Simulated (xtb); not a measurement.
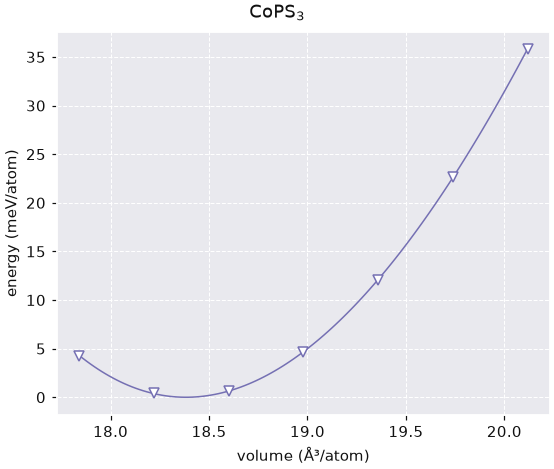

The plot gives the computed energy against volume for CoPS₃, space group C2/m (No. 12).

Cell as given: a = 5.770 Å, b = 5.770 Å, c = 6.860 Å, α = 98.09°, β = 98.09°, γ = 119.99°; 10 atoms.

Calculation (xtb 6.7.1): interatomic potential or force field; energies at scaled volumes of the given cell, shape and fractions fixed, counted from the fit's minimum, third-order Birch-Murnaghan fit.

- method: GFN-FF
- potentials: GFN FF

Give the fitted equation-of-state parameters.

Answer. A third-order Birch–Murnaghan fit gives V0 = 18.38 Å³/atom, B0 = 81.8 GPa and B′ = 4.1.

Caveats: periodic GFN-FF energy per atom depends on the supercell; the atomic fractions, and in a volume scan the shape, are frozen while scaling, which makes layered, chain and framework solids too stiff.

Run time: the xtb run behind this took 0.71 s (wall time) on one thread of Intel Xeon Platinum 8375C (Ice Lake). The command was `xtb POSCAR --gfnff --grad`. The host was shared with other jobs, which can slow a run.
